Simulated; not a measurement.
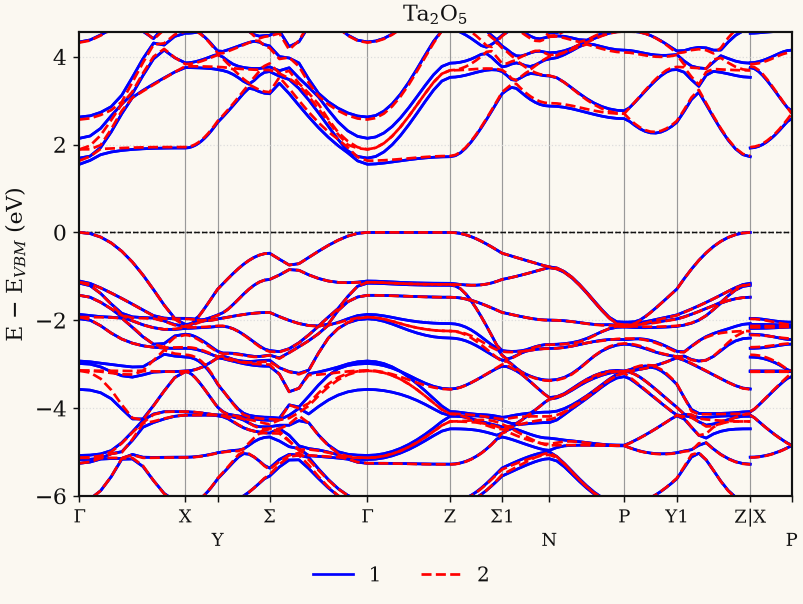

Band structures of Ta2O5, space group I4/mmm, 7 atoms in the primitive cell (a = 5.303 Å, c = 9.587 Å (tetragonal axes)), by two methods on the same cell. Each is counted from its own valence-band top.

> Which curve is which? The methods: PBEsol+SOC, PBEsol.

1 is PBEsol+SOC; 2 is PBEsol. PBEsol+SOC gives a gap of 1.55 eV along the path and PBEsol gives a gap of 1.63 eV along the path. Spin-orbit coupling splits levels that are degenerate without it.

Settings. PBEsol+SOC: built-in PAW, spin-orbit coupling, no magnetisation, 7×7×7 k mesh, 420 eV cutoff, Fermi-Dirac smearing of 0.05 eV. PBEsol: built-in PAW, no spin polarisation, no spin-orbit coupling, 7×7×7 k mesh, 420 eV cutoff, Fermi-Dirac smearing of 0.05 eV.

In reduced coordinates of the cell that was run, X is (0.5, −0.5, 0), Y is (0.5, −0.5, 0.153), Σ is (0.327, −0.327, 0.327), Z is (0.5, 0.5, −0.5), Σ1 is (0.673, 0.327, −0.327), N is (0.5, 0, 0), P is (0.75, −0.25, −0.25) and Y1 is (0.847, 0.153, −0.5). The cell is at −4 GPa in PBEsol+SOC and −4 GPa in PBEsol. The PAW data sets were made with another functional. LDA, GGA and most meta-GGA functionals understate gaps. The cell comes from a database of computed structures, and whether it is the stable form of this composition wasn't checked.

Wall time of the runs with 7 atoms in the input: PBEsol band structure, 12 s; PBEsol band structure with spin-orbit coupling, 96 s. They ran on 4 threads of Arm Neoverse V1. Launch command: `dft run input.yaml --threads 4 --pin off --max-ram 11264MiB --backend cpu --events-out ev --progress --plain --runs-dir out`. This isn't a like-for-like benchmark. The hosts were shared with other jobs. The program was a development build.
